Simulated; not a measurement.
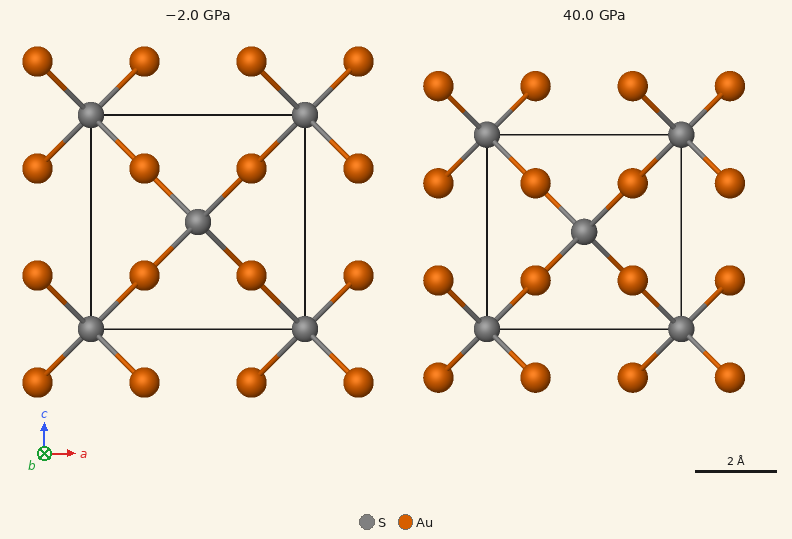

A crystal of Au2S (set up in Pn-3m), relaxed (cell and atoms) at several target pressures. The picture shows the first and the last member. A ball-and-stick model of the cell of the calculation, seen along the b axis.

Computed with an electronic-structure code: DFT r2SCAN, scalar-relativistic, plane waves, PAW. Settings: plane-wave cutoff 500 eV; k-point mesh 6 × 6 × 6; occupations gaussian; smearing width 0.02 eV; no spin polarisation; cell and atoms relaxed; force threshold 0.008 eV/Å.

| pressure (GPa) | volume (Å³/atom) | a (Å) | band gap (eV) |
| --- | --- | --- | --- |
| −2.0 | 25.170 | 5.325 | 2.36 |
| 0.0 | 24.508 | 5.278 | 2.43 |
| 2.0 | 23.923 | 5.236 | 2.32 |
| 5.0 | ? | ? | ? |
| 10.0 | 22.199 | 5.107 | 1.97 |
| 20.0 | 20.744 | 4.993 | 1.62 |
| 40.0 | 18.847 | 4.836 | 1.06 |

**One row is withheld. What does the calculation give there?**

Murnaghan's form V = V₀(1 + B′P/B₀)^(−1/B′), with V₀ = 24.508 Å³ from the row at zero pressure, fits the other rows with B₀ = 80.5 GPa and B′ = 4.45 (largest miss 0.014 Å³). At 5.0 GPa it gives 24.508 × (1 + 4.45 × 5.0/80.5)^(−1/4.45) = 23.200 Å³ per atom. The calculation gives 23.196 Å³/atom (a = 5.182 Å). The estimate is 0.004 Å³/atom too high. For the gap a parabola through the rows 0.0, 2.0, 10.0 gives 2.17 eV, and the calculation 2.18 eV (semilocal gaps, lower than measured ones as a rule). From the first member to the last: Au–S 2.306 → 2.094 Å.

The whole series:

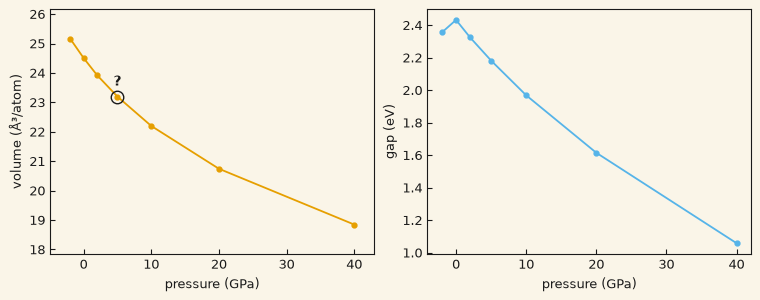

Whether another phase lies lower wasn't checked.

Time and hardware: 7 of the runs behind this (inputs of 6 atoms) needed 48 to 79 s of wall time each (median 64 s), on one thread of Intel Xeon at 2.7 GHz. Of these: r2SCAN cell relaxation, 64 s. Launch command: `dft run input.yaml --threads 1 --pin off --max-ram 2560MiB --backend cpu --events-out ev --progress --plain --runs-dir out`. The hosts were shared, so the times are rough. The program was a development build.
